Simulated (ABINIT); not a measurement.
Effective mass calculation of PtS2 (part 2 of 2)

PtS2 (3 atoms in the cell); Kohn-Sham DFT of a periodic cell, PBEsol, PseudoDojo NC SR PBEsol v0.4.1 standard, no spin polarisation (ABINIT 10.8.3); cutoff 1034.03 eV, 6×6×4 k-mesh, fixed occupations. The structure derives from an entry of the Crystallography Open Database. The geometry was changed: volume scaled by 1.04.

Geometry of the input (Å; fractional positions):
```
3.5898  0.0000  0.0000
-1.7949  3.1089  0.0000
0.0000  0.0000  5.1051
Pt 0.0000  0.0000  0.0000
S  0.3333  0.6667  0.2500
S  0.6667  0.3333  0.7500
```

### The program's output, continued
```
-Cartesian components of stress tensor (GPa)         [Pressure= -7.9634E+00 GPa]
- sigma(1 1)=  7.83796500E+00  sigma(3 2)=  0.00000000E+00
- sigma(2 2)=  7.83796541E+00  sigma(3 1)=  0.00000000E+00
- sigma(3 3)=  8.21435578E+00  sigma(2 1)=  6.69284810E-09

================================================================================
== DATASET  2 ==================================================================

--- !DatasetInfo
iteration_state: {dtset: 2, }
dimensions: {natom: 3, nkpt: 2, mband: 20, nsppol: 1, nspinor: 1, nspden: 1, mpw: 4335, }
cutoff_energies: {ecut:  38.0, pawecutdg:  -1.0, }
electrons: {nelect:   3.00000000E+01, charge:   0.00000000E+00, occopt:   1.00000000E+00, tsmear:   1.00000000E-02, }
meta: {optdriver: 0, ionmov: 0, optcell: 0, iscf: -2, paral_kgb: 0, }
...

 mkfilename : getden/=0, take file _DEN from output of DATASET   1.

 Real(R)+Recip(G) space primitive vectors, cartesian coordinates (Bohr,Bohr^-1):
 R(1)=  6.7837879  0.0000000  0.0000000  G(1)=  0.1474103  0.0851074  0.0000000
 R(2)= -3.3918939  5.8749326  0.0000000  G(2)=  0.0000000  0.1702147  0.0000000
 R(3)=  0.0000000  0.0000000  9.6472554  G(3)=  0.0000000  0.0000000  0.1036564
 Unit cell volume ucvol=  3.8448458E+02 bohr^3
 Angles (23,13,12)=  9.00000000E+01  9.00000000E+01  1.20000000E+02 degrees

 getcut: wavevector=  0.0000  0.0000  0.0000  ngfft=  40  40  54
         ecut(hartree)=     38.000   => boxcut(ratio)=   2.01713
--------------------------------------------------------------------------------

================================================================================
 Non-SCF case, kpt    1 (  0.00000  0.00000  0.00000), residuals and eigenvalues=
  4.17E-21  4.57E-21  7.01E-21  2.86E-21  3.20E-21  8.94E-21  6.48E-21  4.63E-21
  2.90E-21  2.80E-21  6.53E-21  6.61E-21  8.24E-21  9.33E-21  9.50E-21  7.31E-21
  2.75E-21  7.41E-21  2.97E-19  1.48E-19
 -3.3896E+00 -1.7022E+00 -1.7022E+00 -1.7004E+00 -2.8272E-01 -1.8537E-01
  1.7166E-02  3.9710E-02  3.9710E-02  1.3385E-01  1.3385E-01  1.8752E-01
  2.2664E-01  2.2664E-01  2.6693E-01  3.2806E-01  3.2806E-01  4.2831E-01
  4.4192E-01  5.5445E-01
 Non-SCF case, kpt    2 ( -0.28571  0.00000  0.25000), residuals and eigenvalues=
  4.36E-21  2.09E-21  1.97E-21  5.90E-21  8.23E-21  6.39E-21  6.63E-21  7.90E-21
  4.25E-21  5.63E-21  2.72E-21  3.88E-21  7.59E-21  5.29E-21  9.72E-21  4.92E-21
  5.99E-21  8.94E-21  6.83E-18  1.07E-07
 -3.3896E+00 -1.7026E+00 -1.7023E+00 -1.7003E+00 -2.4635E-01 -2.0174E-01
  2.7651E-02  5.2872E-02  6.0950E-02  9.2197E-02  1.2666E-01  1.5350E-01
  2.1029E-01  2.1633E-01  2.5177E-01  2.8034E-01  3.1397E-01  4.3666E-01
  4.9296E-01  5.7741E-01

--- !ResultsGS
iteration_state: {dtset: 2, }
comment   : Summary of ground state results
lattice_vectors:
- [  6.7837879,   0.0000000,   0.0000000, ]
- [ -3.3918939,   5.8749326,   0.0000000, ]
- [  0.0000000,   0.0000000,   9.6472554, ]
lattice_lengths: [   6.78379,    6.78379,    9.64726, ]
lattice_angles: [ 90.000,  90.000, 120.000, ] # degrees, (23, 13, 12)
lattice_volume:   3.8448458E+02
convergence: {deltae:  0.000E+00, res2:  0.000E+00, residm:  9.717E-21, diffor:  0.000E+00, }
etotal    :  -1.52632684E+02
entropy   :   0.00000000E+00
fermie    :   2.66926481E-01
cartesian_stress_tensor: null
pressure_GPa: null
xred      :
- [  0.0000E+00,   0.0000E+00,   0.0000E+00, Pt]
- [  3.3333E-01,   6.6667E-01,   2.5000E-01,  S]
- [  6.6667E-01,   3.3333E-01,   7.5000E-01,  S]
cartesian_forces: null
force_length_stats: {min: null, max: null, mean: null, }
...

 Integrated electronic density in atomic spheres:
 ------------------------------------------------
 Atom  Sphere_radius  Integrated_density
    1        2.00000         14.46832263
    2        2.00000          3.82420067
    3        2.00000          3.82420067
================================================================================

 ----iterations are completed or convergence reached----

 Mean square residual over all n,k,spin=   57.681E-22; max=  97.165E-22
 reduced coordinates (array xred) for    3 atoms
       0.000000000000      0.000000000000      0.000000000000
       0.333333333333      0.666666666667      0.250000000000
       0.666666666667      0.333333333333      0.750000000000

 cartesian coordinates (angstrom) at end:
    1      0.00000000000000     0.00000000000000     0.00000000000000
    2     -0.00000000005130     2.07258696751176     1.27627692380000
    3      1.79491296677435     1.03629348375588     3.82883077140000
 length scales=  6.783787854185  6.783787850406  9.647255387192 bohr
              =  3.589825933600  3.589825931600  5.105107695200 angstroms
 Eigenvalues (hartree) for nkpt=   2  k points:
 kpt#   1, nband= 20, wtk=  1.00000, kpt=  0.0000  0.0000  0.0000 (reduced coord)
  -3.38956   -1.70221   -1.70221   -1.70037   -0.28272   -0.18537    0.01717    0.03971
   0.03971    0.13385    0.13385    0.18752    0.22664    0.22664    0.26693    0.32806
   0.32806    0.42831    0.44192    0.55445
 kpt#   2, nband= 20, wtk=  1.00000, kpt= -0.2857  0.0000  0.2500 (reduced coord)
  -3.38956   -1.70261   -1.70231   -1.70032   -0.24635   -0.20174    0.02765    0.05287
   0.06095    0.09220    0.12666    0.15350    0.21029    0.21633    0.25177    0.28034
   0.31397    0.43666    0.49296    0.57741

================================================================================
== DATASET  3 ==================================================================

--- !DatasetInfo
iteration_state: {dtset: 3, }
dimensions: {natom: 3, nkpt: 2, mband: 20, nsppol: 1, nspinor: 1, nspden: 1, mpw: 4335, }
cutoff_energies: {ecut:  38.0, pawecutdg:  -1.0, }
electrons: {nelect:   3.00000000E+01, charge:   0.00000000E+00, occopt:   1.00000000E+00, tsmear:   1.00000000E-02, }
meta: {optdriver: 1, rfelfd: 2, }
...

 mkfilename : getwfk/=0, take file _WFK from output of DATASET   2.

 mkfilename : getden/=0, take file _DEN from output of DATASET   1.

 Real(R)+Recip(G) space primitive vectors, cartesian coordinates (Bohr,Bohr^-1):
 R(1)=  6.7837879  0.0000000  0.0000000  G(1)=  0.1474103  0.0851074  0.0000000
 R(2)= -3.3918939  5.8749326  0.0000000  G(2)=  0.0000000  0.1702147  0.0000000
 R(3)=  0.0000000  0.0000000  9.6472554  G(3)=  0.0000000  0.0000000  0.1036564
 Unit cell volume ucvol=  3.8448458E+02 bohr^3
 Angles (23,13,12)=  9.00000000E+01  9.00000000E+01  1.20000000E+02 degrees
 setup1 : take into account q-point for computing boxcut.

 getcut: wavevector=  0.0000  0.0000  0.0000  ngfft=  40  40  54
         ecut(hartree)=     38.000   => boxcut(ratio)=   2.01713

--- Pseudopotential description ------------------------------------------------
- pspini: atom type   1  psp file is ./Pt.upf
  78.00000  18.00000  180301                  znucl, zion, pspdat
12 -116133 3 -1 1358                          pspcod,pspxc,lmax,lloc,mmax
     nproj     2     2     2     2

- pspini: atom type   2  psp file is ./S.upf
  16.00000   6.00000  180301                  znucl, zion, pspdat
12 -116133 2 -1 1146                          pspcod,pspxc,lmax,lloc,mmax
     nproj     2     2     2     0

--------------------------------------------------------------------------------

 ==>  initialize data related to q vector <==

 The list of irreducible perturbations for this q vector is:
    1)    idir= 1    ipert=   4
    2)    idir= 2    ipert=   4
    3)    idir= 3    ipert=   4

================================================================================

--------------------------------------------------------------------------------
 Perturbation wavevector (in red.coord.)   0.000000  0.000000  0.000000
 Perturbation : derivative vs k along direction   1
 The set of symmetries contains only one element for this perturbation.
 symkpt : not enough symmetry to change the number of k points.

--------------------------------------------------------------------------------

--------------------------------------------------------------------------------

 Initialisation of the first-order wave-functions :
  ireadwf=   0

--- !BeginCycle
iteration_state: {dtset: 3, }
solver: {iscf: -3, nstep: 200, nline: 4, wfoptalg: 0, }
tolerances: {tolwfr: 1.00E-20, }
...

     iter   2DEtotal(Ha)        deltaE(Ha) residm    vres2
-ETOT  1  -42.515678576154     -4.252E+01 1.417E-01 0.000E+00
 ETOT  2  -42.535886868207     -2.021E-02 8.784E-04 0.000E+00
 ETOT  3  -42.535933894891     -4.703E-05 2.238E-05 0.000E+00
 ETOT  4  -42.535934050996     -1.561E-07 1.903E-07 0.000E+00
 ETOT  5  -42.535934051599     -6.033E-10 4.319E-09 0.000E+00
 ETOT  6  -42.535934051601     -2.473E-12 5.541E-11 0.000E+00
 ETOT  7  -42.535934051601      4.974E-14 9.652E-13 0.000E+00
 ETOT  8  -42.535934051601      9.237E-14 1.716E-14 0.000E+00
 ETOT  9  -42.535934051601     -7.105E-14 2.841E-16 0.000E+00
 ETOT 10  -42.535934051601      2.132E-14 6.917E-18 0.000E+00
 ETOT 11  -42.535934051601      2.132E-14 1.253E-19 0.000E+00
 ETOT 12  -42.535934051601     -2.132E-14 9.605E-21 0.000E+00

 At SCF step   12   max residual=  9.61E-21 < tolwfr=  1.00E-20 =>converged.
================================================================================

 ----iterations are completed or convergence reached----

 Mean square residual over all n,k,spin=   43.063E-22; max=  96.053E-22
 dfpt_looppert : ek2=    6.8628610803E+01
          f-sum rule ratio=    1.2408611725E+00
 Expectation of eigenvalue derivatives (hartree) for nkpt=   2  k points:
  (in case of degenerate eigenvalues, averaged derivative)
 kpt#   1, nband= 20, wtk=  0.50000, kpt=  0.0000  0.0000  0.0000 (reduced coord)
  -0.00000    0.00000    0.00000    0.00000    0.00000   -0.00000   -0.00000    0.00000
   0.00000    0.00000    0.00000    0.00000    0.00000    0.00000   -0.00000    0.00000
   0.00000    0.00000   -0.00000    0.00000
 prteigrs : prtvol=0 or 1, do not print more k-points.

 2DEtotal=   -0.4253593405E+02 Ha. Also 2DEtotal=   -0.115746173081E+04 eV
    (  non-var. 2DEtotal :   -4.2535934051E+01 Ha)

--------------------------------------------------------------------------------
 Perturbation wavevector (in red.coord.)   0.000000  0.000000  0.000000
 Perturbation : derivative vs k along direction   2
 The set of symmetries contains only one element for this perturbation.
 symkpt : not enough symmetry to change the number of k points.

--------------------------------------------------------------------------------

--------------------------------------------------------------------------------

 Initialisation of the first-order wave-functions :
  ireadwf=   0

--- !BeginCycle
iteration_state: {dtset: 3, }
solver: {iscf: -3, nstep: 200, nline: 4, wfoptalg: 0, }
tolerances: {tolwfr: 1.00E-20, }
...

     iter   2DEtotal(Ha)        deltaE(Ha) residm    vres2
-ETOT  1  -43.187918751019     -4.319E+01 1.198E-01 0.000E+00
 ETOT  2  -43.209991477851     -2.207E-02 4.489E-04 0.000E+00
 ETOT  3  -43.210040832855     -4.936E-05 7.157E-06 0.000E+00
 ETOT  4  -43.210041003235     -1.704E-07 9.668E-08 0.000E+00
 ETOT  5  -43.210041003925     -6.899E-10 2.273E-09 0.000E+00
 ETOT  6  -43.210041003928     -3.183E-12 3.427E-11 0.000E+00
 ETOT  7  -43.210041003928      9.237E-14 8.474E-13 0.000E+00
 ETOT  8  -43.210041003928     -1.208E-13 1.338E-14 0.000E+00
 ETOT  9  -43.210041003928      5.684E-14 3.432E-16 0.000E+00
 ETOT 10  -43.210041003928     -7.105E-15 5.507E-18 0.000E+00
 ETOT 11  -43.210041003928     -7.105E-15 1.582E-19 0.000E+00
 ETOT 12  -43.210041003928      7.105E-15 9.042E-21 0.000E+00

 At SCF step   12   max residual=  9.04E-21 < tolwfr=  1.00E-20 =>converged.
================================================================================

 ----iterations are completed or convergence reached----

 Mean square residual over all n,k,spin=   53.819E-22; max=  90.424E-22
 dfpt_looppert : ek2=    6.8628610881E+01
          f-sum rule ratio=    1.2631386078E+00
 Expectation of eigenvalue derivatives (hartree) for nkpt=   2  k points:
  (in case of degenerate eigenvalues, averaged derivative)
 kpt#   1, nband= 20, wtk=  0.50000, kpt=  0.0000  0.0000  0.0000 (reduced coord)
   0.00000   -0.00000   -0.00000   -0.00000    0.00000   -0.00000   -0.00000    0.00000
   0.00000    0.00000    0.00000   -0.00000    0.00000    0.00000   -0.00000    0.00000
   0.00000    0.00000   -0.00000    0.00000
 prteigrs : prtvol=0 or 1, do not print more k-points.

 2DEtotal=   -0.4321004100E+02 Ha. Also 2DEtotal=   -0.117580511546E+04 eV
    (  non-var. 2DEtotal :   -4.3210041004E+01 Ha)

--------------------------------------------------------------------------------
 Perturbation wavevector (in red.coord.)   0.000000  0.000000  0.000000
 Perturbation : derivative vs k along direction   3
 The set of symmetries contains only one element for this perturbation.
 symkpt : not enough symmetry to change the number of k points.

--------------------------------------------------------------------------------

--------------------------------------------------------------------------------

 Initialisation of the first-order wave-functions :
  ireadwf=   0

--- !BeginCycle
iteration_state: {dtset: 3, }
solver: {iscf: -3, nstep: 200, nline: 4, wfoptalg: 0, }
tolerances: {tolwfr: 1.00E-20, }
...

     iter   2DEtotal(Ha)        deltaE(Ha) residm    vres2
-ETOT  1  -16.130082098936     -1.613E+01 1.728E-02 0.000E+00
 ETOT  2  -16.137324222645     -7.242E-03 1.353E-04 0.000E+00
 ETOT  3  -16.137341032459     -1.681E-05 1.237E-06 0.000E+00
 ETOT  4  -16.137341092522     -6.006E-08 1.461E-08 0.000E+00
 ETOT  5  -16.137341092769     -2.470E-10 2.089E-10 0.000E+00
 ETOT  6  -16.137341092770     -1.062E-12 2.513E-12 0.000E+00
 ETOT  7  -16.137341092770      7.105E-15 3.806E-14 0.000E+00
 ETOT  8  -16.137341092770      3.553E-15 4.713E-16 0.000E+00
 ETOT  9  -16.137341092770     -1.776E-14 7.264E-18 0.000E+00
 ETOT 10  -16.137341092770      1.066E-14 9.283E-20 0.000E+00
 ETOT 11  -16.137341092770      3.553E-15 8.836E-21 0.000E+00

 At SCF step   11   max residual=  8.84E-21 < tolwfr=  1.00E-20 =>converged.
================================================================================

 ----iterations are completed or convergence reached----

 Mean square residual over all n,k,spin=   48.668E-22; max=  88.359E-22
 dfpt_looppert : ek2=    2.5450917080E+01
          f-sum rule ratio=    1.2744843740E+00
 Expectation of eigenvalue derivatives (hartree) for nkpt=   2  k points:
  (in case of degenerate eigenvalues, averaged derivative)
 kpt#   1, nband= 20, wtk=  0.50000, kpt=  0.0000  0.0000  0.0000 (reduced coord)
   0.00000    0.00000    0.00000    0.00000   -0.00000    0.00000   -0.00000   -0.00000
  -0.00000    0.00000    0.00000   -0.00000    0.00000    0.00000   -0.00000   -0.00000
  -0.00000    0.00000   -0.00000   -0.00000
 prteigrs : prtvol=0 or 1, do not print more k-points.

 2DEtotal=   -0.1613734109E+02 Ha. Also 2DEtotal=   -0.439119421459E+03 eV
    (  non-var. 2DEtotal :   -1.6137341093E+01 Ha)

 CALCULATION OF EFFECTIVE MASSES
 NOTE : Additional infos (eff. mass eigenvalues, eigenvectors and, if degenerate, average mass) are available in stdout.

 K-point ( 0.000, 0.000, 0.000) | band =    15
 Effective mass tensor:
             -1.2775314918              0.0000000002              0.0000000002
              0.0000000002             -1.2775315150             -0.0000000060
              0.0000000002             -0.0000000060             -0.3300021760
 Effective mass tensor eigenvalues:
             -1.2775315150             -1.2775314918             -0.3300021760
 Angular average effective mass 1/(<1/m>)=  -0.6527696117
 Angular average effective mass for Frohlich model (<m**0.5>)**2=  -0.7496513970
 Effective masses along directions: (cart. coord. / red. coord. -> eff. mass)
    1:   1.000000  0.000000  0.000000 /   0.894427 -0.447214  0.000000 ->  -1.2775314918
    2:   0.000000  1.000000  0.000000 /   0.000000  1.000000  0.000000 ->  -1.2775315150
    3:   0.000000  0.000000  1.000000 /   0.000000  0.000000  1.000000 ->  -0.3300021760
    4:   0.707107  0.707107  0.000000 /   0.939071  0.343724  0.000000 ->  -1.2775315032
    5:   0.577350  0.577350  0.577350 /   0.562869  0.206024  0.800458 ->  -0.6527696156

 K-point (-0.286, 0.000, 0.250) | band =    16
 Effective mass tensor:
              0.5047091616             -0.4359025200              0.0441483821
             -0.4359025200              1.0080520700              0.0254835935
              0.0441483821              0.0254835935              0.2892115748
 Effective mass tensor eigenvalues:
              0.2170385642              0.3252152433              1.2597189989
 Angular average effective mass 1/(<1/m>)=   0.3539325807
 Angular average effective mass for Frohlich model (<m**0.5>)**2=   0.4004415882
 Effective masses along directions: (cart. coord. / red. coord. -> eff. mass)
    1:   1.000000  0.000000  0.000000 /   0.894427 -0.447214  0.000000 ->   0.3056689503
    2:   0.000000  1.000000  0.000000 /   0.000000  1.000000  0.000000 ->   0.6173944761
    3:   0.000000  0.000000  1.000000 /   0.000000  0.000000  1.000000 ->   0.2789425650
    4:   0.707107  0.707107  0.000000 /   0.939071  0.343724  0.000000 ->   0.2579917680
    5:   0.577350  0.577350  0.577350 /   0.562869  0.206024  0.800458 ->   0.3203725871

 END OF EFFECTIVE MASSES SECTION

================================================================================

 ---- first-order wavefunction calculations are completed ----

 Total localisation tensor (bohr^2) in cartesian coordinates
  WARNING : still subject to testing - especially symmetries.
      direction              matrix element
   alpha     beta       real part   imaginary part
     1        1       4.6528202519   -0.0000000000
     1        2      -1.6153965458   -0.0000000000
     1        3       0.0000000000    0.0000000000
     2        1      -1.6153965458   -0.0000000000
     2        2       2.7979488894    0.0000000000
     2        3       0.0000000000    0.0000000000
     3        1       0.0000000000    0.0000000000
     3        2       0.0000000000    0.0000000000
     3        3       3.3093909429   -0.0000000000

 respfn : d/dk was computed, but no 2DTE, so no DDB output.

== END DATASET(S) ==============================================================
================================================================================

 -outvars: echo values of variables after computation  --------
            acell      6.7837878542E+00  6.7837878504E+00  9.6472553872E+00 Bohr
           etotal1    -1.5263268380E+02
           etotal3    -1.6137341093E+01
            fcart1     2.0322486255E-26  1.9555321532E-26  2.3129646346E-18
                       0.0000000000E+00 -2.7377450145E-26 -1.9796308978E-02
                      -2.0322486255E-26  7.8221286123E-27  1.9796308978E-02
            rprim      1.0000000000E+00  0.0000000000E+00  0.0000000000E+00
                      -5.0000000030E-01  8.6602540360E-01  0.0000000000E+00
                       0.0000000000E+00  0.0000000000E+00  1.0000000000E+00
           strten1     2.6640701542E-04  2.6640702957E-04  2.7920027789E-04
                       0.0000000000E+00  0.0000000000E+00  2.2748528321E-13
           xangst      0.0000000000E+00  0.0000000000E+00  0.0000000000E+00
                      -5.1298472173E-11  2.0725869675E+00  1.2762769238E+00
                       1.7949129668E+00  1.0362934838E+00  3.8288307714E+00
             xred      0.0000000000E+00  0.0000000000E+00  0.0000000000E+00
                       3.3333333333E-01  6.6666666667E-01  2.5000000000E-01
                       6.6666666667E-01  3.3333333333E-01  7.5000000000E-01
 Calculation completed.
```

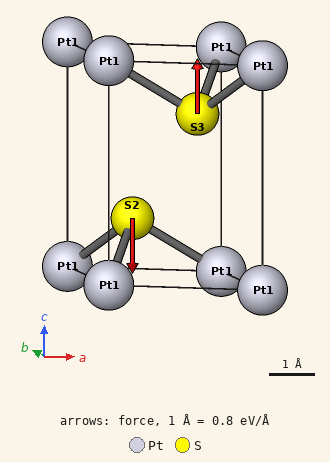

Forces on the atoms as red arrows (ball-and-stick view of the cell of the calculation, seen slightly off an axis; atoms are numbered from 1 in the order of the input). The largest act on S2, S3 (1.02 eV/Å). The geometry is not a stationary point of this energy.

### Key numbers

- outcome: converged
- space group (tolerance 0.01 Å): P-3m1 (164)
- electrons treated: 30
- free energy: −4153.3469 eV
- Fermi energy of the self-consistent step: 7.263 eV
- pressure: −7.96 GPa
- largest force (length of the vector): 1.018 eV/Å
- wall time: 3.1 min
- peak memory: 0.35 GiB

### Notes

Points of doubt noted for this run: mesh point may not be the band extremum. Spin–orbit coupling is left out, which matters for Pt. The cell is under a tension of 8.0 GPa at this level, so it is not at its volume of zero pressure.

Hardware: one thread of Arm Neoverse V2. The host was shared with other jobs.
